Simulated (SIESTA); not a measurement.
## A series of single points on Cd

System: Cd (Fm-3m, 1 atom in the cell).
Method: Kohn-Sham DFT of a periodic cell, PBE, PseudoDojo 0.4 standard, converted to PSML, no spin polarisation (SIESTA 5.4.2).

The 7 runs differ only in the geometry, by an even scaling of the cell at fixed fractional positions. The structure derives from a Materials Project entry.

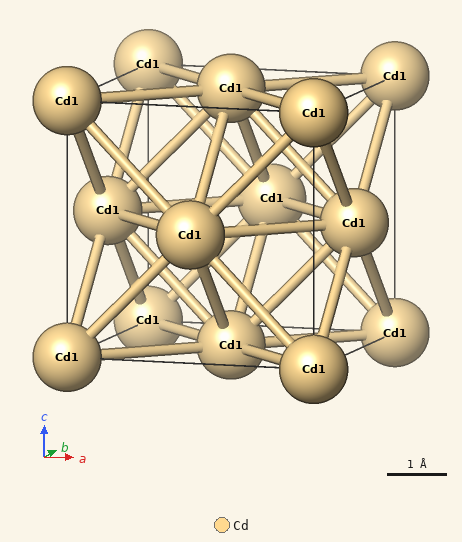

Figure 1. The structure of run 4 (ball-and-stick view of the cell 4 times as large as that of the calculation, set on its symmetry axes, seen slightly off an axis; atoms are numbered from 1 in the order of the input).

## Input of run 4
```
SystemName                      Cd
SystemLabel                     Cd
NumberOfSpecies                 1
NumberOfAtoms                   1
%block ChemicalSpeciesLabel
  1  48 Cd
%endblock ChemicalSpeciesLabel

LatticeConstant                 1.0 Ang
%block LatticeVectors
     0.0000000000     2.2181497500     2.2181497500
     2.2181497500     0.0000000000     2.2181497500
     2.2181497500     2.2181497500     0.0000000000
%endblock LatticeVectors
AtomicCoordinatesFormat         Fractional
%block AtomicCoordinatesAndAtomicSpecies
     0.0000000000     0.0000000000     0.0000000000  1  Cd
%endblock AtomicCoordinatesAndAtomicSpecies

%block kgrid.MonkhorstPack
   10   0   0  0.0
    0  10   0  0.0
    0   0  10  0.0
%endblock kgrid.MonkhorstPack
XC.Functional                   GGA
XC.Authors                      PBE
PAO.BasisSize                   DZP
PAO.EnergyShift                 0.003 Ry
Mesh.Cutoff                     800 Ry
OccupationFunction              FD
ElectronicTemperature           0.05 eV
MaxSCFIterations                120
SCF.MustConverge                false
SCF.Mixer.Method                Pulay
SCF.Mixer.Weight                0.25
SCF.Mixer.History               8
SCF.DM.Tolerance                5.0e-05
SCF.H.Tolerance                 1.0e-03 eV
WriteForces                     true
Charge.Mulliken                 end
Charge.Hirshfeld                end
Charge.Voronoi                  end
SaveRho                         true
SaveElectrostaticPotential      true
%block PAO.Basis
  Cd 5
  n=4 0 2
    2.625 0.000
  n=5 0 2
    7.565 0.000
  n=4 1 2
    2.973 0.000
  n=5 1 1
    7.565
  n=4 2 2
    4.575 0.000
%endblock PAO.Basis
```

Command:
```bash
siesta < Cd.fdf > Cd.out 2>&1
```

Run 6 has the same physical settings and fractional positions; its lattice vectors (Å) are:
```
   0.000000    2.247339    2.247339
   2.247339    0.000000    2.247339
   2.247339    2.247339    0.000000
```

## Results, with one run withheld

```csv
run,volume per atom (Å³),"free energy per atom, from the lowest run given (meV)",pressure (GPa)
1,20.518,32.99,5.61
2,20.954,19.57,4.26
3,21.391,9.84,2.87
4,21.827,3.68,1.78
5,22.264,0.00,0.87
6,22.701,?,?
7,23.137,0.82,−1.12
```

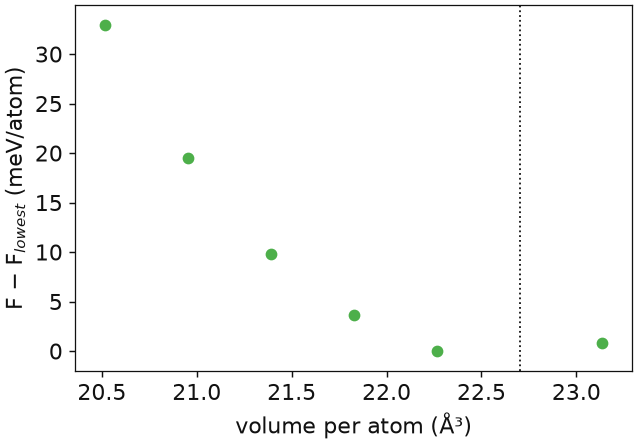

Figure 2. Free energy per atom of the runs given; the dotted line marks run 6.

What should run 6 give?

A cubic polynomial in V^(−2/3) (the Birch–Murnaghan form), fitted to the 6 runs given, misses them by at most 0.15 meV per atom. With x = V^(−2/3) − 0.12872 Å⁻², it reads F = 5.692 + 3493.2 x + 4.8055e+05 x² + 1.8704e+06 x³ (meV per atom). At run 6 it gives −0.71 meV per atom, and the run itself gives −0.99. The slope of the fit gives a pressure −dF/dV of −0.15 GPa there, and the run prints −0.15 GPa. The fit has its minimum at 22.626 Å³ per atom, where V d²F/dV² gives 45.2 GPa: the bulk modulus at this level, since symmetry fixes the shape and the positions.

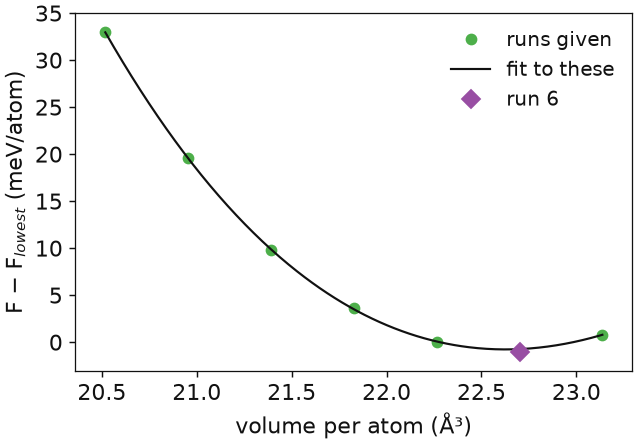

Figure 3. The fit and the withheld run.

## Some lines of the output (run 6)
```
[...]
outcell: Cell volume (Ang**3)        :     22.7005
stepf: Fermi-Dirac step function
siesta: Etot    =     -4770.010264
siesta: FreeEng =     -4770.015320
        iscf     Eharris(eV)        E_KS(eV)     FreeEng(eV)     dDmax    Ef(eV) dHmax(eV)
siesta: E_KS(eV) =            -4770.6421
siesta: E_KS - E_eggbox =     -4770.6421
siesta: Etot    =     -4770.642091
siesta: FreeEng =     -4770.646041
siesta:         Fermi =      -2.480577
siesta: Cell volume =         22.700526 Ang**3
    Orbital volume contribution        =           0.908712 eV
```

Notes: Points of doubt noted for this run: mulliken charges of long orbitals. With a small basis of atomic orbitals these values can differ much from converged plane-wave results.

Cost: 7 timed runs behind this (PBE single point) needed 10 to 12 s of wall time each (median 12 s), on one thread of Arm Neoverse V2. The hosts were shared with other jobs, which can slow a run.
